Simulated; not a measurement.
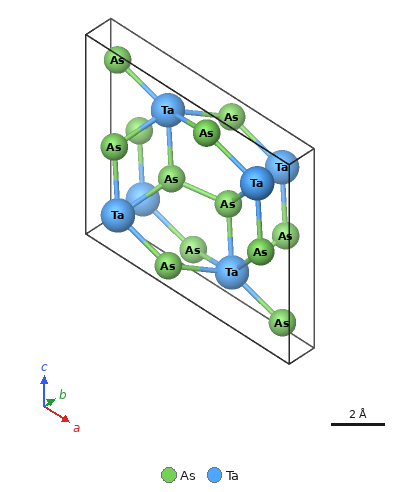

*The structure as given in the input (ball-and-stick view of the cell 2 times as large as that of the calculation, set on its symmetry axes, seen slightly off an axis). An atom can appear more than once, as a periodic image.*

## TaAs$_{2}$: geometry relaxation (part 1 of 2)

- system: TaAs$_{2}$ (6 atoms in the cell)
- method: DFT PBE, scalar-relativistic, plane waves, PAW, no spin polarisation

The structure derives from a Materials Project entry.

The input:
```yaml
crystal:
  lattice:
    - [4.6837499799, -1.7099527151, 0.0]
    - [4.6837499799, 1.7099527151, 0.0]
    - [-3.8745666132, 0.0, 6.7702723144]
  atoms:
    - { symbol: As, position: [0.13975319, 0.13975319, 0.52783753] }
    - { symbol: As, position: [0.86024681, 0.86024681, 0.47216247] }
    - { symbol: As, position: [0.5943456, 0.5943456, 0.89408287] }
    - { symbol: As, position: [0.4056544, 0.4056544, 0.10591713] }
    - { symbol: Ta, position: [0.84251006, 0.84251006, 0.80383671] }
    - { symbol: Ta, position: [0.15748994, 0.15748994, 0.19616329] }
basis:
  ecutwfc: 420
kpoints:
  mp_grid: { grid: [12, 12, 6] }
hamiltonian:
  xc: pbe
scf:
  occupations: { method: gaussian, width: 0.1 }
output:
  forces: true
  stress: true
  eigenvalues: true
  write_density: true
  write_potential: true
  elf: true
  volumetric_format: npy
relax:
  adjacent_minimum: "off"
  f_tol: 0.005
  max_steps: 80
  cell: { stress_tol: 0.05 }
```

Run as:
```bash
dft run input.yaml --threads 4 --pin off --max-ram 9216MiB --backend cpu --events-out ev --progress --plain --runs-dir out
```

Log:
```
Engine: dft, x86_64-unknown-linux-gnu
Pseudopotentials: kind: paw
Pseudopotential: As, paw, valence charge 15, recommended cutoff 420 eV (normal), As.paw
Pseudopotential: Ta, paw, valence charge 13, recommended cutoff 420 eV (normal), Ta.paw
Functional definition: PBE
  parameter kappa = 0.804
  parameter beta = 0.06672455060314922
  exchange = pbe_x(kappa = kappa, mu = beta*pi^2/3)
  correlation = pbe_c(beta = beta)
Crystal: 6 atoms, lattice volume = 108.446 Å³
Basis set: ecut = 420 eV, 2141 PW (Γ), exchange–correlation on 72×72×108 points (8 copies of the dense FFT grid, shifted against one another)
Bands: 52, of which v1, the nominal top of the filled ones, is band 43 counted from 1 (42 counted from 0)
Symmetry: 4 space group operations
Space group: C2/m (ITA 12), of the structure as read, at distance tolerance 4.8e-5 Å
k-points: 242 of 864
Non-local potential: As, projectors of the file, l = 0: 2, l = 1: 2, l = 2: 3, l = 3: 1
Non-local potential: Ta, projectors of the file, l = 0: 3, l = 1: 2, l = 2: 2, l = 3: 1
PAW form: soft (Blöchl's): semilocal exchange-correlation on the pseudo side does not see the compensation charge
PAW one-centre angular grid: As, 590 points (default); XC on 64 Gauss nodes
PAW one-centre angular grid: Ta, 590 points (default); XC on 64 Gauss nodes
Initial density: superposition of atomic densities (neutral atoms: chi_scale 0, normalization atom), corrected by the library's trained network
Initial wavefunctions: pseudopotential atomic-orbital guess
Functional: x = pbe(κ = 0.804, μ = 0.2195149727645171), c = pbe(β = 0.06672455060314922)
SCF iter   1: F=—  HF=-39291.863480 eV  |F-HF|=—  |Δ(HF+E_count)|=         —  Δρ=4.62e-3  dr2=1.92e-2  ethr=1.77e-3  ⟨swp⟩=5.8  Hψ=45586  notcnv=0
preconditioner: auto → Kerker (q_TF=auto, 2.625 Å⁻¹)  [metal: Δε(μ)=0.010 eV  Ē_g=8.125 eV  σ=0.100 eV  W_gap=0.05  n_scr=30 (ndim 8)  ℏωp=19.5 eV  f_vac=0.000  D(μ)=0.52/eV (n_scr^D=2)]
SCF iter   2: F=—  HF=-39291.865538 eV  |F-HF|=—  |Δ(HF+E_count)|=   2.06e-3  Δρ=2.75e-3  dr2=8.03e-3  ethr=2.23e-5  ⟨swp⟩=1.0  Hψ=14520  notcnv=0
SCF iter   3: F=—  HF=-39291.866999 eV  |F-HF|=—  |Δ(HF+E_count)|=   1.46e-3  Δρ=4.51e-4  dr2=5.71e-4  ethr=9.33e-6  ⟨swp⟩=2.0  Hψ=19345  notcnv=0
SCF iter   4: F=—  HF=-39291.866679 eV  |F-HF|=—  |Δ(HF+E_count)|=   3.20e-4  Δρ=3.05e-4  dr2=1.63e-4  ethr=6.64e-7  ⟨swp⟩=2.0  Hψ=19355  notcnv=0
SCF iter   5: F=—  HF=-39291.866685 eV  |F-HF|=—  |Δ(HF+E_count)|=   5.48e-6  Δρ=8.68e-5  dr2=9.79e-6  ethr=1.90e-7  ⟨swp⟩=2.8  Hψ=20310  notcnv=0
SCF iter   6: F=—  HF=-39291.866763 eV  |F-HF|=—  |Δ(HF+E_count)|=   7.83e-5  Δρ=3.06e-5  dr2=2.33e-6  ethr=1.14e-8  ⟨swp⟩=2.0  Hψ=21467  notcnv=0
SCF iter   7: F=—  HF=-39291.866763 eV  |F-HF|=—  |Δ(HF+E_count)|=   6.47e-8  Δρ=1.00e-5  dr2=1.61e-7  ethr=2.71e-9  ⟨swp⟩=2.0  Hψ=15362  notcnv=0
SCF iter   8: F=-39291.866763 eV  HF=-39291.866763 eV  |F-HF|=4.55e-9  |Δ(HF+E_count)|=   2.53e-8  Δρ=3.25e-6  dr2=1.65e-8  ethr=1.16e-10  ⟨swp⟩=12.3  Hψ=81160  notcnv=0
SCF 1 converged in 8 iterations: F = -39291.866763 eV  dr2 = 1.65e-8
  greatest PAW one-centre occupation: 0.999 electrons in one spin orbital (limit 2), on the Ta atom at site 5 (counted from 0), in its partial waves of l = 0
relax step   1: F+E_penalty+E_count = -39291.86676296 eV  Δ(F+E_penalty+E_count) = +0.000e0 eV  max|allowed force component| = 1.544e-1 eV/Å  Δτ_max = 0.0000 Å  P = +2.117 GPa  Ω = 108.446 Å³  (8 SCF iters, dr2 threshold 1.00e-7 eV, accepted)
Crystal: 6 atoms, lattice volume = 111.073 Å³
Basis set: ecut = 420 eV, 2185 PW (Γ), exchange–correlation on 72×72×108 points (8 copies of the dense FFT grid, shifted against one another)
Initial density: handed on by an earlier stage of this run
Initial wavefunctions: those handed on with the density
iter 1 solved again at ethr=3.15e-5 eV; its pass at ethr=3.10e-3 eV (dr2=2.71e-2 eV) is discarded
SCF iter   1: F=—  HF=-39291.857247 eV  |F-HF|=—  |Δ(HF+E_count)|=         —  Δρ=3.49e-3  dr2=2.68e-2  ethr=3.15e-5  ⟨swp⟩=1.0  Hψ=59580  notcnv=0
preconditioner: auto → Kerker (q_TF=auto, 2.614 Å⁻¹)  [metal: Δε(μ)=0.040 eV  Ē_g=7.955 eV  σ=0.100 eV  W_gap=0.22  n_scr=30 (ndim 8)  ℏωp=19.3 eV  f_vac=0.000  D(μ)=0.52/eV (n_scr^D=2)]
SCF iter   2: F=—  HF=-39291.852963 eV  |F-HF|=—  |Δ(HF+E_count)|=   4.28e-3  Δρ=1.66e-3  dr2=4.86e-3  ethr=3.11e-5  ⟨swp⟩=2.0  Hψ=13639  notcnv=0
SCF iter   3: F=—  HF=-39291.852021 eV  |F-HF|=—  |Δ(HF+E_count)|=   9.43e-4  Δρ=5.30e-4  dr2=4.47e-4  ethr=5.66e-6  ⟨swp⟩=2.1  Hψ=15605  notcnv=0
SCF iter   4: F=—  HF=-39291.852058 eV  |F-HF|=—  |Δ(HF+E_count)|=   3.70e-5  Δρ=1.91e-4  dr2=7.14e-5  ethr=5.20e-7  ⟨swp⟩=2.0  Hψ=22462  notcnv=0
SCF iter   5: F=—  HF=-39291.852032 eV  |F-HF|=—  |Δ(HF+E_count)|=   2.52e-5  Δρ=8.91e-5  dr2=1.58e-5  ethr=8.30e-8  ⟨swp⟩=2.0  Hψ=22499  notcnv=0
SCF iter   6: F=—  HF=-39291.852033 eV  |F-HF|=—  |Δ(HF+E_count)|=   3.25e-7  Δρ=1.94e-5  dr2=7.79e-7  ethr=1.84e-8  ⟨swp⟩=2.0  Hψ=16218  notcnv=0
SCF iter   7: F=-39291.852033 eV  HF=-39291.852033 eV  |F-HF|=1.99e-8  |Δ(HF+E_count)|=   4.09e-8  Δρ=5.23e-6  dr2=5.81e-8  ethr=6.98e-10  ⟨swp⟩=9.8  Hψ=98077  notcnv=0
SCF 2 converged in 7 iterations: F = -39291.852033 eV  dr2 = 5.81e-8
  greatest PAW one-centre occupation: 0.999 electrons in one spin orbital (limit 2), on the As atom at site 1 (counted from 0), in its partial waves of l = 2
relax step   2: F+E_penalty+E_count = -39291.85203278 eV  Δ(F+E_penalty+E_count) = +1.473e-2 eV  max|allowed force component| = 2.837e-1 eV/Å  Δτ_max = 0.0362 Å  P = -2.227 GPa  Ω = 111.073 Å³  energy of the carried Pulay correction = -6.242e-4 eV  (7 SCF iters, dr2 threshold 6.00e-7 eV, rejected (line search))
Crystal: 6 atoms, lattice volume = 109.958 Å³
Basis set: ecut = 420 eV, 2175 PW (Γ), exchange–correlation on 72×72×108 points (8 copies of the dense FFT grid, shifted against one another)
iter 1 solved again at ethr=7.12e-6 eV; its pass at ethr=3.10e-3 eV (dr2=6.12e-3 eV) is discarded
SCF iter   1: F=—  HF=-39291.881999 eV  |F-HF|=—  |Δ(HF+E_count)|=         —  Δρ=1.99e-3  dr2=6.45e-3  ethr=7.12e-6  ⟨swp⟩=2.0  Hψ=55150  notcnv=0
preconditioner: auto → Kerker (q_TF=auto, 2.619 Å⁻¹)  [metal: Δε(μ)=0.013 eV  Ē_g=8.014 eV  σ=0.100 eV  W_gap=0.07  n_scr=30 (ndim 8)  ℏωp=19.4 eV  f_vac=0.000  D(μ)=0.55/eV (n_scr^D=2)]
SCF iter   2: F=—  HF=-39291.880889 eV  |F-HF|=—  |Δ(HF+E_count)|=   1.11e-3  Δρ=1.04e-3  dr2=1.43e-3  ethr=7.12e-6  ⟨swp⟩=2.0  Hψ=13702  notcnv=0
SCF iter   3: F=—  HF=-39291.880553 eV  |F-HF|=—  |Δ(HF+E_count)|=   3.36e-4  Δρ=2.73e-4  dr2=1.13e-4  ethr=1.67e-6  ⟨swp⟩=2.2  Hψ=15871  notcnv=0
SCF iter   4: F=—  HF=-39291.880538 eV  |F-HF|=—  |Δ(HF+E_count)|=   1.45e-5  Δρ=8.79e-5  dr2=1.30e-5  ethr=1.32e-7  ⟨swp⟩=2.0  Hψ=22506  notcnv=0
SCF iter   5: F=—  HF=-39291.880531 eV  |F-HF|=—  |Δ(HF+E_count)|=   7.32e-6  Δρ=4.50e-5  dr2=3.01e-6  ethr=1.51e-8  ⟨swp⟩=2.0  Hψ=22510  notcnv=0
SCF iter   6: F=—  HF=-39291.880610 eV  |F-HF|=—  |Δ(HF+E_count)|=   7.90e-5  Δρ=9.50e-6  dr2=2.01e-7  ethr=3.50e-9  ⟨swp⟩=2.0  Hψ=15977  notcnv=0
SCF iter   7: F=—  HF=-39291.880610 eV  |F-HF|=—  |Δ(HF+E_count)|=   1.73e-8  Δρ=2.30e-6  dr2=8.14e-9  ethr=2.34e-10  ⟨swp⟩=2.0  Hψ=22510  notcnv=0
SCF iter   8: F=—  HF=-39291.880610 eV  |F-HF|=—  |Δ(HF+E_count)|=  1.09e-10  Δρ=9.63e-7  dr2=2.91e-9  ethr=9.46e-12  ⟨swp⟩=2.0  Hψ=22511  notcnv=0
SCF iter   9: F=—  HF=-39291.880610 eV  |F-HF|=—  |Δ(HF+E_count)|=   1.74e-9  Δρ=5.45e-7  dr2=6.40e-10  ethr=3.39e-12  ⟨swp⟩=2.0  Hψ=22506  notcnv=0
SCF iter  10: F=—  HF=-39291.880610 eV  |F-HF|=—  |Δ(HF+E_count)|=  4.37e-11  Δρ=1.80e-7  dr2=6.52e-11  ethr=1.00e-12  ⟨swp⟩=2.0  Hψ=15050  notcnv=0
SCF iter  11: F=-39291.880610 eV  HF=-39291.880610 eV  |F-HF|=7.28e-12  |Δ(HF+E_count)|=  7.28e-12  Δρ=5.83e-8  dr2=6.25e-12  ethr=1.00e-12  ⟨swp⟩=5.5  Hψ=49233  notcnv=0
the search or the solves at the SCF's close seem to have found levels that the self-consistency loop had missed (the run counts 1). By its estimate they hold under 1e-12 electrons; where the run keeps them, the occupations were computed again with them
SCF 3 converged in 11 iterations: F = -39291.880610 eV  dr2 = 6.25e-12
relax step   3: F+E_penalty+E_count = -39291.88061018 eV  Δ(F+E_penalty+E_count) = -1.385e-2 eV  max|allowed force component| = 9.015e-2 eV/Å  Δτ_max = 0.0115 Å  P = -0.178 GPa  Ω = 109.958 Å³  energy of the carried Pulay correction = -3.611e-4 eV  (11 SCF iters, accepted)
Crystal: 6 atoms, lattice volume = 109.807 Å³
Basis set: ecut = 420 eV, 2177 PW (Γ), exchange–correlation on 72×72×108 points (8 copies of the dense FFT grid, shifted against one another)
iter 1 solved again at ethr=1.12e-6 eV; its pass at ethr=3.10e-3 eV (dr2=9.63e-4 eV) is discarded
SCF iter   1: F=—  HF=-39291.881215 eV  |F-HF|=—  |Δ(HF+E_count)|=         —  Δρ=5.44e-4  dr2=1.03e-3  ethr=1.12e-6  ⟨swp⟩=2.0  Hψ=46648  notcnv=0
preconditioner: auto → Kerker (q_TF=auto, 2.619 Å⁻¹)  [metal: Δε(μ)=0.006 eV  Ē_g=8.030 eV  σ=0.100 eV  W_gap=0.03  n_scr=30 (ndim 8)  ℏωp=19.4 eV  f_vac=0.000  D(μ)=0.56/eV (n_scr^D=2)]
SCF iter   2: F=—  HF=-39291.881101 eV  |F-HF|=—  |Δ(HF+E_count)|=   1.14e-4  Δρ=2.75e-4  dr2=2.93e-4  ethr=1.12e-6  ⟨swp⟩=1.4  Hψ=12691  notcnv=0
SCF iter   3: F=—  HF=-39291.881127 eV  |F-HF|=—  |Δ(HF+E_count)|=   2.56e-5  Δρ=8.34e-5  dr2=4.33e-5  ethr=3.41e-7  ⟨swp⟩=2.5  Hψ=20950  notcnv=0
SCF iter   4: F=—  HF=-39291.881118 eV  |F-HF|=—  |Δ(HF+E_count)|=   8.34e-6  Δρ=3.67e-5  dr2=3.58e-6  ethr=5.03e-8  ⟨swp⟩=2.0  Hψ=22488  notcnv=0
SCF iter   5: F=—  HF=-39291.881117 eV  |F-HF|=—  |Δ(HF+E_count)|=   7.58e-7  Δρ=1.90e-5  dr2=5.14e-7  ethr=4.16e-9  ⟨swp⟩=2.0  Hψ=22495  notcnv=0
SCF iter   6: F=-39291.881117 eV  HF=-39291.881117 eV  |F-HF|=3.12e-8  |Δ(HF+E_count)|=   4.35e-8  Δρ=4.55e-6  dr2=5.90e-8  ethr=5.91e-10  ⟨swp⟩=8.7  Hψ=81268  notcnv=0
SCF 4 converged in 6 iterations: F = -39291.881117 eV  dr2 = 5.90e-8
relax step   4: F+E_penalty+E_count = -39291.88111740 eV  Δ(F+E_penalty+E_count) = -5.072e-4 eV  max|allowed force component| = 2.862e-2 eV/Å  Δτ_max = 0.0041 Å  P = +0.031 GPa  Ω = 109.807 Å³  energy of the carried Pulay correction = -3.252e-4 eV  (6 SCF iters, dr2 threshold 5.08e-7 eV, accepted)
Crystal: 6 atoms, lattice volume = 109.834 Å³
iter 1 solved again at ethr=7.52e-8 eV; its pass at ethr=3.10e-3 eV (dr2=6.46e-5 eV) is discarded
SCF iter   1: F=—  HF=-39291.881312 eV  |F-HF|=—  |Δ(HF+E_count)|=         —  Δρ=1.99e-4  dr2=8.02e-5  ethr=7.52e-8  ⟨swp⟩=2.2  Hψ=51312  notcnv=0
preconditioner: auto → Kerker (q_TF=auto, 2.619 Å⁻¹)  [metal: Δε(μ)=0.010 eV  Ē_g=8.032 eV  σ=0.100 eV  W_gap=0.06  n_scr=30 (ndim 8)  ℏωp=19.4 eV  f_vac=0.000  D(μ)=0.57/eV (n_scr^D=2)]
SCF iter   2: F=—  HF=-39291.881302 eV  |F-HF|=—  |Δ(HF+E_count)|=   1.01e-5  Δρ=1.17e-4  dr2=2.98e-5  ethr=7.52e-8  ⟨swp⟩=1.0  Hψ=12587  notcnv=0
SCF iter   3: F=—  HF=-39291.881295 eV  |F-HF|=—  |Δ(HF+E_count)|=   6.77e-6  Δρ=2.01e-5  dr2=1.56e-6  ethr=3.47e-8  ⟨swp⟩=2.0  Hψ=15012  notcnv=0
SCF iter   4: F=—  HF=-39291.881295 eV  |F-HF|=—  |Δ(HF+E_count)|=   4.79e-7  Δρ=1.17e-5  dr2=2.43e-7  ethr=1.81e-9  ⟨swp⟩=2.0  Hψ=22502  notcnv=0
SCF iter   5: F=-39291.881295 eV  HF=-39291.881295 eV  |F-HF|=9.33e-9  |Δ(HF+E_count)|=   5.13e-8  Δρ=3.98e-6  dr2=2.44e-8  ethr=1.25e-10  ⟨swp⟩=8.1  Hψ=78440  notcnv=0
SCF 5 converged in 5 iterations: F = -39291.881295 eV  dr2 = 2.44e-8
relax step   5: F+E_penalty+E_count = -39291.88129463 eV  Δ(F+E_penalty+E_count) = -1.772e-4 eV  max|allowed force component| = 2.464e-3 eV/Å  Δτ_max = 0.0012 Å  P = -0.005 GPa  Ω = 109.834 Å³  energy of the carried Pulay correction = -3.316e-4 eV  (5 SCF iters, dr2 threshold 1.07e-7 eV, accepted)
Initial wavefunctions: pseudopotential atomic-orbital guess (no wavefunctions were taken with the density)
iter 1 solved again at ethr=1.48e-8 eV; its pass at ethr=3.10e-3 eV (dr2=1.27e-5 eV) is discarded
SCF iter   1: F=—  HF=-39291.881488 eV  |F-HF|=—  |Δ(HF+E_count)|=         —  Δρ=1.20e-4  dr2=3.87e-7  ethr=1.48e-8  ⟨swp⟩=3.4  Hψ=81918  notcnv=0
SCF iter   2: F=—  HF=-39291.881628 eV  |F-HF|=—  |Δ(HF+E_count)|=   1.41e-4  Δρ=6.10e-5  dr2=1.18e-7  ethr=4.51e-10  ⟨swp⟩=2.5  Hψ=21025  notcnv=0
SCF iter   3: F=—  HF=-39291.881649 eV  |F-HF|=—  |Δ(HF+E_count)|=   2.12e-5  Δρ=7.76e-6  dr2=6.65e-9  ethr=1.38e-10  ⟨swp⟩=1.0  Hψ=12599  notcnv=0
SCF iter   4: F=—  HF=-39291.881650 eV  |F-HF|=—  |Δ(HF+E_count)|=   3.19e-7  Δρ=1.26e-6  dr2=2.02e-9  ethr=7.73e-12  ⟨swp⟩=2.0  Hψ=22454  notcnv=0
SCF iter   5: F=—  HF=-39291.881650 eV  |F-HF|=—  |Δ(HF+E_count)|=   4.74e-9  Δρ=2.33e-7  dr2=2.27e-10  ethr=2.34e-12  ⟨swp⟩=2.0  Hψ=14918  notcnv=0
SCF iter   6: F=-39291.881650 eV  HF=-39291.881650 eV  |F-HF|=1.46e-11  |Δ(HF+E_count)|=  7.28e-12  Δρ=7.53e-8  dr2=1.01e-11  ethr=1.00e-12  ⟨swp⟩=6.2  Hψ=56549  notcnv=0
SCF 6 converged in 6 iterations: F = -39291.881650 eV  dr2 = 1.01e-11
relax step   6: F+E_penalty+E_count = -39291.88164975 eV  Δ(F+E_penalty+E_count) = -3.551e-4 eV  max|allowed force component| = 2.441e-3 eV/Å  Δτ_max = 0.0000 Å  P = -0.002 GPa  Ω = 109.834 Å³  stress off target by 2.92e-2 GPa  SCF on the basis re-selected at this cell (its energy is not comparable with the rows above)  (6 SCF iters)
```

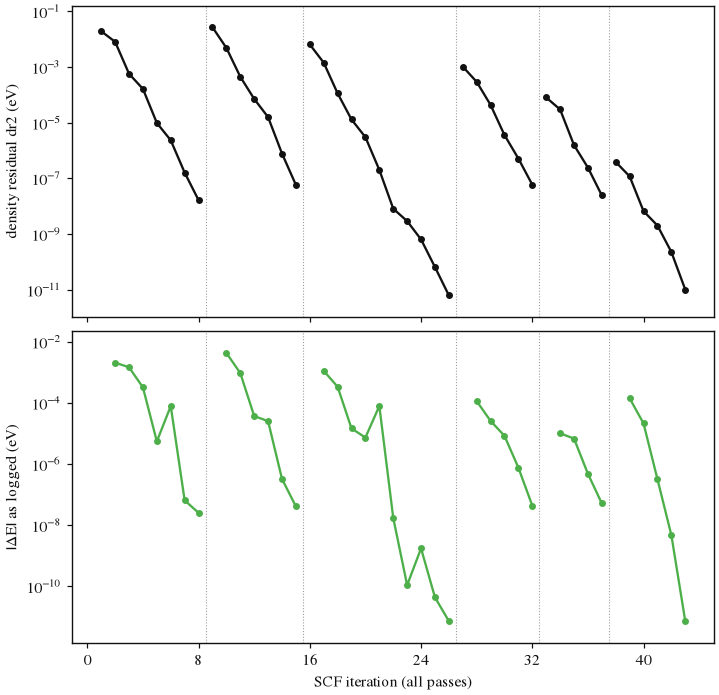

*Convergence of the self-consistent field: density residual dr2 and size of the energy change against the SCF iteration. The dotted lines part the SCF passes of the relaxation: geometry steps, rejected trials and re-solves on a re-selected basis.*

The 6 passes take 5 to 11 iterations each, 43 in all.

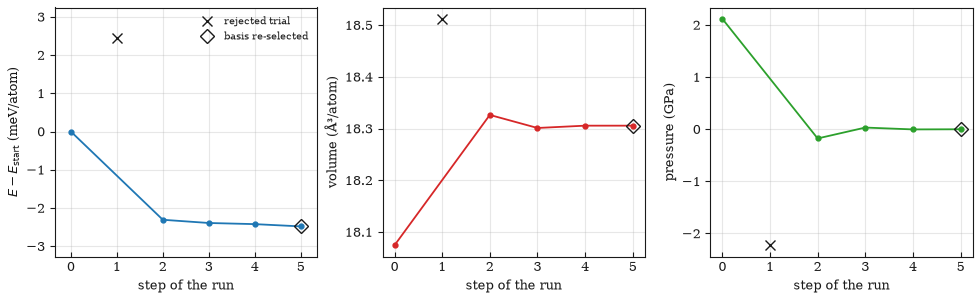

*Progress of the relaxation, step by step (the first geometry is step 0 here and step 1 in the log).*

Cost: the PBE cell relaxation behind this (6 atoms in its input) took 2.4 min on 4 threads of Intel Xeon at 2.7 GHz, with a peak memory of 1.2 GiB. The host was shared with other jobs. The program was a development build.
